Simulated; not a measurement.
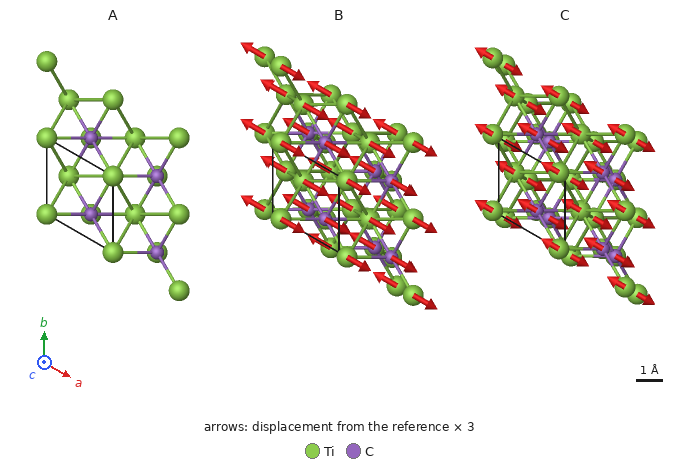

A crystal of Ti3C2 (P6_3/mmc): a normal mode at the zone centre (one arbitrary combination within a set of 2 degenerate modes) is frozen in with the cell fixed, the amplitude being the largest displacement of an atom. The picture is a ball-and-stick view of the cell of the calculation, repeated 2 × 2 × 1 with one cell outlined, seen along the c axis. Red arrows: displacements from the reference.

All numbers below come from DFT PBEsol, scalar-relativistic, plane waves, PAW. Set-up: plane-wave cutoff 420 eV; k-point mesh 18 × 18 × 4; occupations gaussian; smearing width 0.15 eV; no spin polarisation. Energies (free energies at the smearing named) are counted from the relaxed crystal.

Q: Rank the frames from lowest to highest energy.

A: Lowest first: B (the amplitude −0.40 Å, −108.8 meV/cell), C (the amplitude 0.30 Å, −70.3 meV/cell), A (the amplitude 0.00 Å, 0.0 meV/cell). Over the whole scan: the harmonic wavenumber of the mode is 40i cm⁻¹, so the reference is unstable against it. Of the computed points the lowest is at the amplitude −0.40 Å, −108.8 meV/cell. A local maximum lies at 0.00 Å (0.0 meV/cell). The energy is still falling at the end of the range, so the minimum along this coordinate lies there or beyond. At the ends of the scan the energy is −108.8 meV/cell (−0.40 Å) and −70.3 meV/cell (0.30 Å). The reference isn't the lowest point: the distortion gains at least 108.8 meV/cell.

Wall time of the runs, where recorded: PBEsol single point (5 runs, 10 atoms), 24 to 99 s each; PBEsol phonon run, 8.5 min. They ran on 2 threads of Arm Neoverse V2. Launch command: `dft run input.yaml --threads 2 --pin off --max-ram 5120MiB --backend cpu --events-out ev --progress --plain --runs-dir out`. The times give a sense of scale, and aren't a controlled comparison. The hosts were shared, and the program was a development build.
